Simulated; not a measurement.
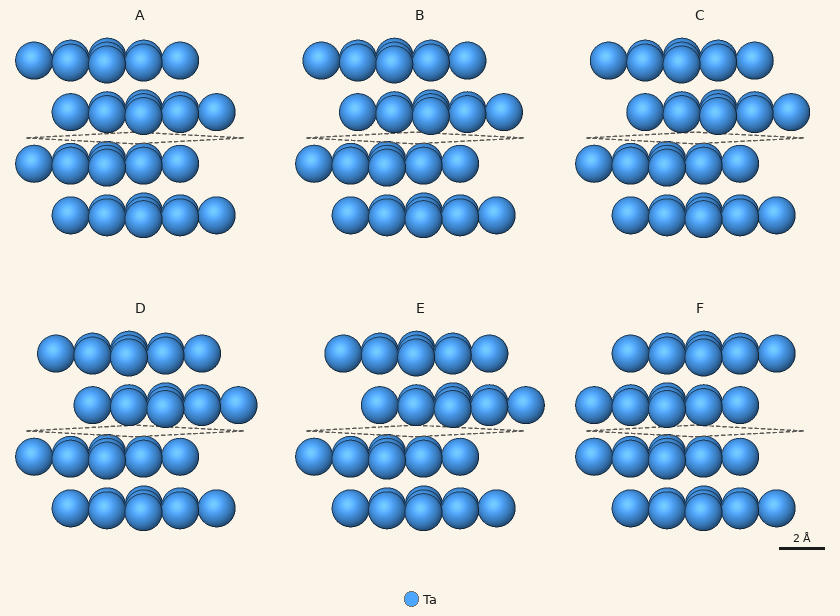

Frames of a one-coordinate scan of crystalline Ta (Im-3m). The picture is a spheres-only view of the layers on both sides of the dashed plane, seen from the side, nearly along that plane.

Theory: DFT PBE, scalar-relativistic, plane waves, PAW. Settings: plane-wave cutoff 420 eV; k-point mesh 17 × 17 × 5; occupations gaussian; smearing width 0.15 eV; no spin polarisation. Energies (free energies at the smearing named) are counted from the cell as listed in its source, which wasn't relaxed.

### What is being scanned?

The crystal above a cut along the (0 1 1) plane of the conventional cell (between a plane of Ta below and one of Ta above, 2.34 Å apart) is slid rigidly by fractions of an in-plane lattice vector 3.30 Å long (a generalised stacking fault). In the frames the slip is 0.00 (A), 0.10 (B), 0.20 (C), 0.30 (D), 0.40 (E), 0.50 (F). One cut stands in each cell, which starts 9.3 Å high; nothing is relaxed, and the dashed outline marks the cut. Their energies are 0 mJ/m², 248 mJ/m², 874 mJ/m², 1818 mJ/m², 2793 mJ/m², 3235 mJ/m².

Time and hardware: 6 of the runs behind this (PBE single point; inputs of 4 atoms) took 11 to 22 s of wall time each (median 18 s), on 2 threads of Intel Xeon Platinum 8259CL (Skylake/Cascade Lake). The hosts were shared, and the program was a development build.
